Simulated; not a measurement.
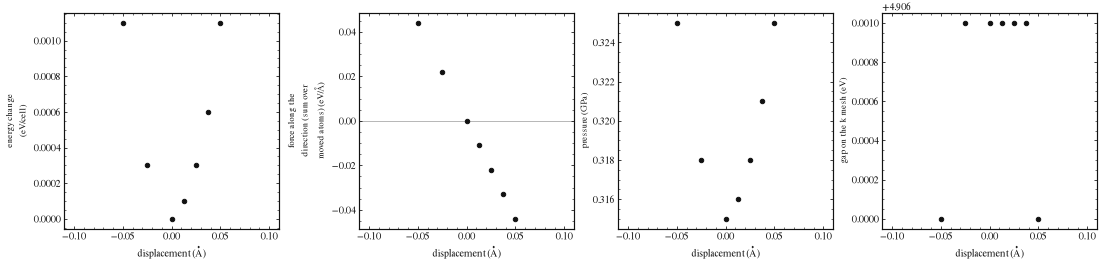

The picture above shows the energy change, force along the direction (sum over moved atoms), pressure and gap on the k mesh against displacement for CsCl, space group Fm-3m (No. 225).

Structure:
```
CELL_PARAMETERS angstrom
0.00000 3.51000 3.51000
3.51000 0.00000 3.51000
3.51000 3.51000 0.00000
ATOMIC_POSITIONS crystal
Cs 0.00000 0.00000 0.00000
Cl 0.50000 0.50000 0.50000
```

Method: all atoms of one element of a crystal moved along a line, all else fixed, by plane-wave density functional theory with PAW datasets, free energies less that of the undisturbed cell, pressure positive in compression; scalar-relativistic. Level: PBE, no spin polarisation.

- wave cutoff: 420 eV
- k mesh: 6×6×6
- occupations: Fermi–Dirac
- smearing width: 0.1 eV
- k shift: (0, 0, 0) (mesh steps)
- start: as given
- moved element: Cs
- direction: (0.7071, 0.7071, 0) (Cartesian unit vector)

The points at displacement −0.075, −0.025, 0.05 and 0.1 follow from computed ones by symmetry.

The points at displacement −0.1000 Å, −0.0750 Å, 0.0625 Å, 0.0750 Å, 0.0875 Å and 0.1000 Å are left out of the plot. What values does the calculation give there?

```json
{"displacement (Å)": "-0.1000", "energy change (eV/cell)": "0.0044", "force along the direction (sum over moved atoms) (eV/Å)": "0.0887", "pressure (GPa)": "0.353", "gap on the k mesh (eV)": "4.906"}
{"displacement (Å)": "-0.0750", "energy change (eV/cell)": "0.0025", "force along the direction (sum over moved atoms) (eV/Å)": "0.0662", "pressure (GPa)": "0.337", "gap on the k mesh (eV)": "4.906"}
{"displacement (Å)": "0.0625", "energy change (eV/cell)": "0.0017", "force along the direction (sum over moved atoms) (eV/Å)": "-0.0552", "pressure (GPa)": "0.330", "gap on the k mesh (eV)": "4.906"}
{"displacement (Å)": "0.0750", "energy change (eV/cell)": "0.0025", "force along the direction (sum over moved atoms) (eV/Å)": "-0.0662", "pressure (GPa)": "0.337", "gap on the k mesh (eV)": "4.906"}
{"displacement (Å)": "0.0875", "energy change (eV/cell)": "0.0034", "force along the direction (sum over moved atoms) (eV/Å)": "-0.0774", "pressure (GPa)": "0.344", "gap on the k mesh (eV)": "4.906"}
{"displacement (Å)": "0.1000", "energy change (eV/cell)": "0.0044", "force along the direction (sum over moved atoms) (eV/Å)": "-0.0887", "pressure (GPa)": "0.353", "gap on the k mesh (eV)": "4.906"}
```

Note: reference crystal is not relaxed.

Timing: 9 of the runs behind this (PBE single point; inputs of 2 atoms) took 2.6 to 9 s of wall time each (median 8.8 s), on one thread of Arm Neoverse N1. Launch command: `dft run input.yaml --threads 1 --pin off --max-ram 1536MiB --backend cpu --events-out ev --progress --plain --runs-dir out`. The hosts were shared, and the program was a development build.
